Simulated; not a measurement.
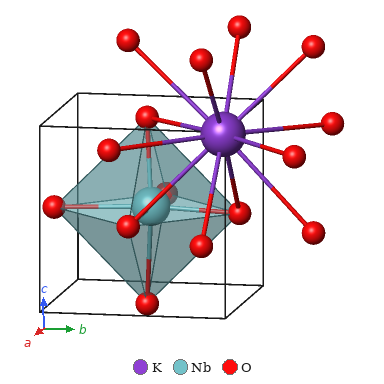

System: KNbO₃, space group R3m (No. 160). The picture shows the cell.

Starting cell:
```xyz
5
Lattice="2.8596 1.6510 2.3449 -2.8596 1.6510 2.3449 0.0000 -3.3020 2.3449" Properties=species:S:1:pos:R:3 pbc="T T T"
K     0.0000    0.0000    6.9413
Nb    0.0000    0.0000    3.4958
O     1.4252    0.8228    4.4783
O    -1.4252    0.8228    4.4783
O     0.0000   -1.6457    4.4783
```

How it was computed, with an electronic-structure code: deformation of a crystal at fixed volume, lengths along the axis scaled against those across it, fractional coordinates fixed, by plane-wave density functional theory with PAW datasets, free energies less that of the undisturbed cell, pressure positive in compression; scalar-relativistic. Level: PBE, no spin polarisation.

| setting | value |
| --- | --- |
| wave cutoff | 420 eV |
| k mesh | 9×9×9 |
| occupations | Gaussian |
| smearing width | 0.05 eV |
| k shift | (0, 0, 0) (mesh steps) |
| start | as given |
| path | axial |
| axis direction | (0, 0, 1) (Cartesian unit vector) |

Predict the energy change, pressure and gap on the k mesh against relative axial ratio. The relative axial ratio takes the values 0.80, 0.85, 0.92, 0.96, 1.00, 1.05, 1.10, 1.20, 1.30.

The energy change is 244 meV/atom at relative axial ratio 0.80 and 324 meV/atom at 1.30; the lowest computed point is at relative axial ratio 1.00 (0 meV/atom), in a single well. The pressure rises from −2.124 GPa at relative axial ratio 0.80 to 1.837 GPa at 1.30, and changes sign near 1.04. The gap on the k mesh stays open and runs from 1.431 eV at relative axial ratio 0.80 to 1.553 eV at 1.30, with its largest value, 2.229 eV, at 1.00.

| axial ratio relative to the start | energy change (meV/atom) | pressure (GPa) | gap on the k mesh (eV) |
| --- | --- | --- | --- |
| 0.80 | 244 | −2.124 | 1.431 |
| 0.85 | 129 | −1.713 | 1.779 |
| 0.92 | 34 | −1.082 | 2.132 |
| 0.96 | 8 | −0.718 | 2.197 |
| 1.00 | 0 | −0.362 | 2.229 |
| 1.05 | 11 | 0.058 | 2.225 |
| 1.10 | 42 | 0.449 | 2.155 |
| 1.20 | 155 | 1.156 | 1.909 |
| 1.30 | 324 | 1.837 | 1.553 |

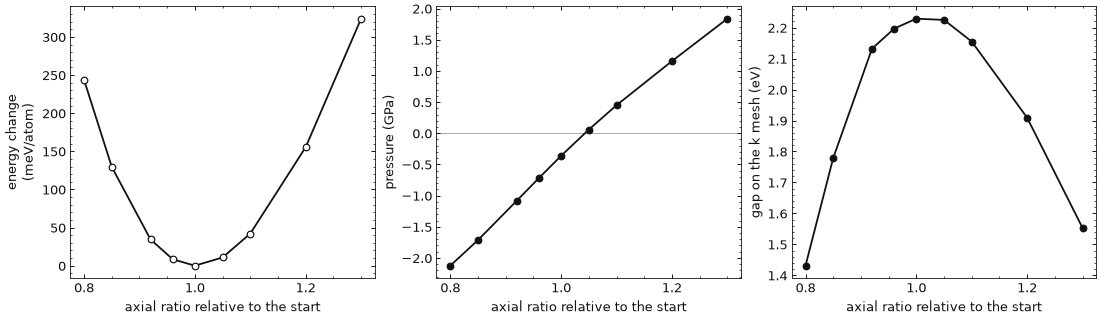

Keep in mind: odd k mesh can miss points on the zone edge; reference crystal is not relaxed; the atomic fractions, and in a volume scan the shape, are frozen while scaling, which makes layered, chain and framework solids too stiff.

Time and hardware: 9 of the runs behind this (PBE single point; inputs of 5 atoms) needed 5.8 to 6.6 s of wall time each (median 6.1 s), on one thread (processor not recorded). Launch command: `dft run input.yaml --threads 1 --pin off --max-ram 1228MiB --backend cpu --events-out ev --progress --plain --runs-dir out`. The program was a development build.
